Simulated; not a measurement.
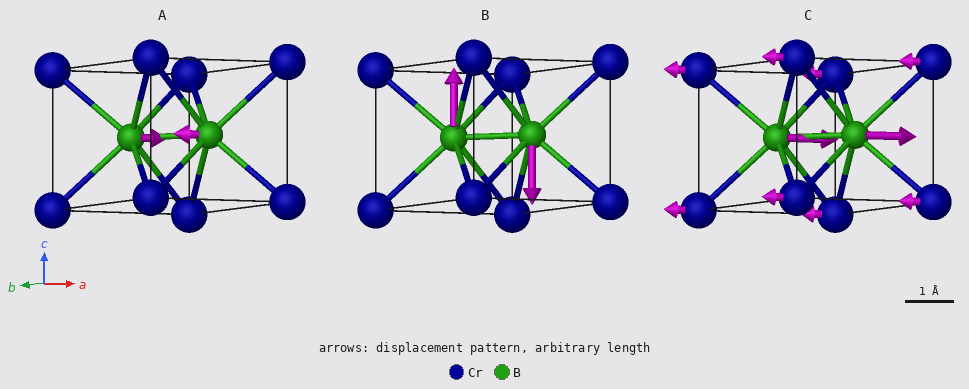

Three optical modes of solid CrB$_{2}$ at 1.02 times its rest volume at the zone centre, in no order (one member of each degenerate set). The purple arrows give the relative displacements of the atoms. The picture is a ball-and-stick view of the cell of the calculation, seen from a free direction.

These are results of DFT PBEsol, scalar-relativistic, plane waves, PAW, not measurements. (plane-wave cutoff 420 eV; k-point mesh 18 × 18 × 14; occupations gaussian; smearing width 0.2 eV; collinear spin)

The frequencies depend somewhat on the k-mesh and the smearing.

### Order them from the lowest to the highest frequency (imaginary ones first).

C (412 cm⁻¹), B (528 cm⁻¹), A (932 cm⁻¹). C, E₁u: The B sublattice moves against the Cr sublattice, along a; the kinetic energy is shared as B 71 %, Cr 29 %. B, B₁g: The Cr atoms stay at rest; all motion is along c; atoms of one kind move against one another, with no net shift of their sublattice. A, E₂g: The Cr atoms stay at rest; all motion is along a; atoms of one kind move against one another, with no net shift of their sublattice; it stretches the shortest B–B bonds (1.71 Å). The crystal is metallic in this run.

The PBEsol phonon run behind this needed 2.6 min of wall time on one thread of Arm Neoverse V2, with a peak memory of 1.5 GiB. The command was `dft run input.yaml --threads 1 --pin off --max-ram 3072MiB --backend cpu --events-out ev --progress --plain --runs-dir out`. The host was shared with other jobs. The program was a development build.
